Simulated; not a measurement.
InNi$_{3}$N

```cif
data_structure
_symmetry_space_group_name_H-M 'P 1'
_symmetry_Int_Tables_number 1
_cell_length_a 3.8399
_cell_length_b 3.8399
_cell_length_c 3.8399
_cell_angle_alpha 90.000
_cell_angle_beta 90.000
_cell_angle_gamma 90.000
_cell_volume 56.62
loop_
_atom_site_label
_atom_site_type_symbol
_atom_site_fract_x
_atom_site_fract_y
_atom_site_fract_z
_atom_site_occupancy
In1 In 0.00000 0.00000 0.00000 1
Ni1 Ni 0.00000 0.50000 0.50000 1
Ni2 Ni 0.50000 0.00000 0.50000 1
Ni3 Ni 0.50000 0.50000 0.00000 1
N1 N 0.50000 0.50000 0.50000 1
```

Space group Pm-3m; a cell that goes back to a database of computed crystals (as listed there, or changed since), not necessarily the ambient phase; computed pressure about −10 GPa in this cell; the program warned that a starting moment wasn't kept; spin-polarised, but the moments vanished.

Theory: Kohn-Sham DFT of a periodic cell, LDA, built-in PAW.

Core electrons are frozen (PAW), and the valence fields are smoothed inside the atomic spheres.

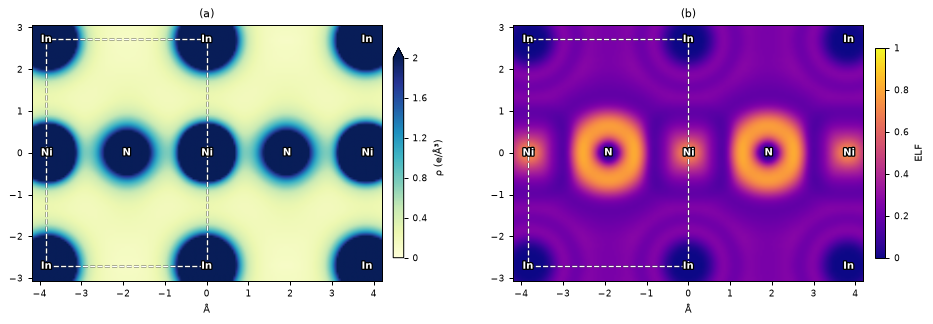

Figure 1. (a) valence pseudo-density; (b) ELF on the (11̄0) plane of the conventional cell.

Interpret the plot.

- The plane passes through In, Ni and N nuclei.
- Ni–N (1.92 Å): ρ at the midpoint is about 0.77 e/Å³; the ELF peaks at about 0.80 in the valence shell of N, 0.6 Å from its nucleus, and is about 0.30 at the midpoint.
- In–Ni (2.72 Å): ρ is about 0.26 e/Å³ halfway; the ELF is about 0.25 at the midpoint; no localised pair shows between them.
- Between the atoms the lowest density in this plane is 0.12 e/Å³.
- The features right at Ni lie inside the PAW spheres, where the map follows smoothed inner orbitals and isn't to be read closely.

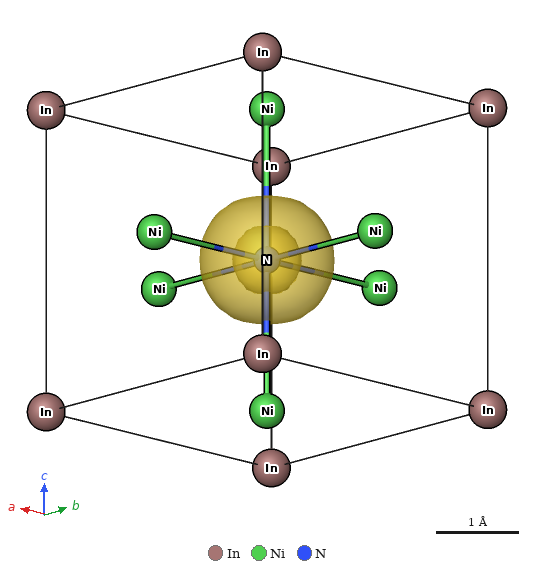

Figure 2. Isosurface of the electron localisation function at 0.65 (yellow), seen at an oblique angle. Core shells and regions of very low density are left out. Sticks mark near contacts.

Where are the electrons localised?

At this value the surface marks out one region wrapped around N (its valence shell), counted in one cell of 5 atoms. Regions shared between cells count once.

Metal or insulator at this level of theory?

It has no gap at the Fermi level in this calculation; for some compounds with open d or f shells that is a failure of the functional, or of the magnetic order tried, and not a property.

Run time: the LDA single point behind this (5 atoms in its input) needed 5.3 s (wall time) on 2 threads of Arm Neoverse V2, with a peak memory of 0.42 GiB. Command: `dft run input.yaml --threads 2 --pin off --max-ram 5632MiB --backend cpu --events-out ev --progress --plain --runs-dir out`. The host was shared, and the program was a development build.
